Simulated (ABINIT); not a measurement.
**Geometry relaxation, with input and output: HgS (part 3 of 3)**

The same run, continued: HgS (F-43m, 2 atoms in the cell); Kohn-Sham DFT of a periodic cell, PBE, PseudoDojo NC SR PBE v0.4.1 standard, no spin polarisation (ABINIT 10.8.3); cutoff 897.98 eV, 6×6×6 k-mesh, fermi-dirac of 0.05 eV. The structure derives from an entry of the Crystallography Open Database.

Geometry of the input (Å; fractional positions):
```
0.0000  2.9259  2.9259
2.9259  0.0000  2.9259
2.9259  2.9259  0.0000
Hg 0.0000  0.0000  0.0000
S  0.7500  0.7500  0.7500
```

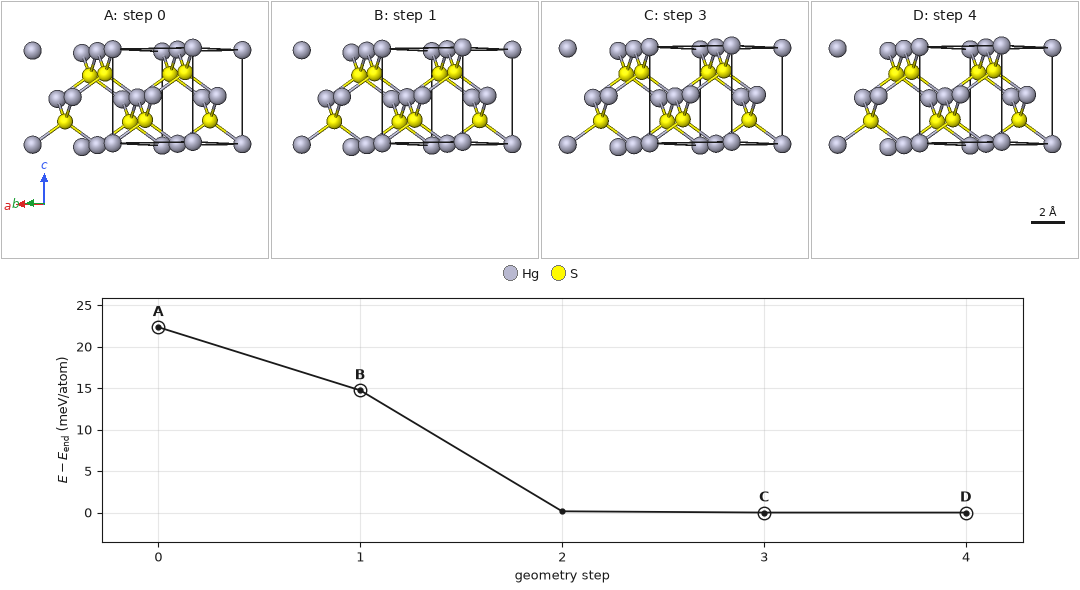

**Figure 1.** Frames of the relaxation (ball-and-stick view of the cell 4 times as large as that of the calculation, set on its symmetry axes, repeated 2 × 1 × 1, seen at an oblique angle) above the curves, on which the letters mark them (steps are counted from 0).

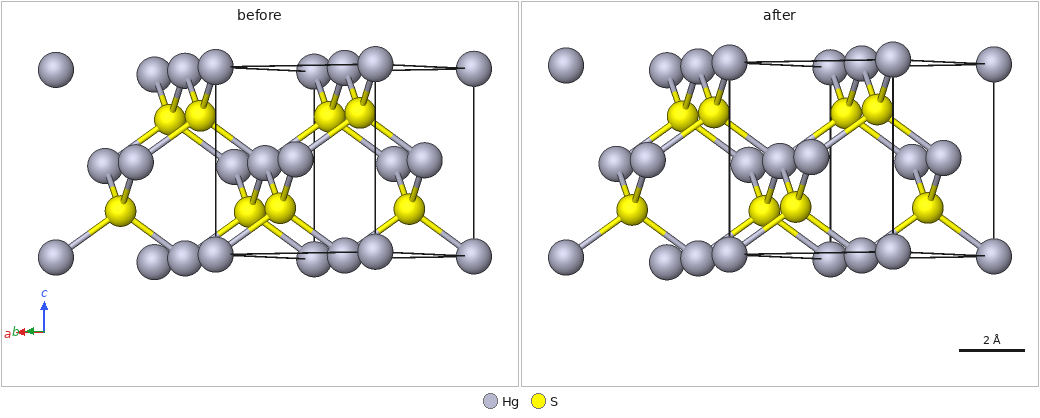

**Figure 2.** Before (left) and after (right) the relaxation, at one scale (ball-and-stick view of the cell 4 times as large as that of the calculation, set on its symmetry axes, repeated 2 × 1 × 1, seen at an oblique angle). No atom moves by more than 0.005 Å relative to the cell. The volume changes by +7.3 %, with a = b = c 5.852 → 5.990 Å (+2.4 %). Distances before and after: Hg1–S2 2.534 → 2.594 Å. The space group stays F-43m (No. 216). After 4 geometry steps the energy has fallen by 22.4 meV per atom. All forces vanish by symmetry, so only the cell relaxes. (Atoms are counted from 1 in the order of the input.)

Cost: the PBE cell relaxation behind this (2 atoms in its input) took 55 s of wall time on 4 MPI ranks of Arm Neoverse V1. The command was `mpirun --bind-to none -np 4 abinit run.abi > log 2>&1`. The host was shared with other jobs, which can slow a run.
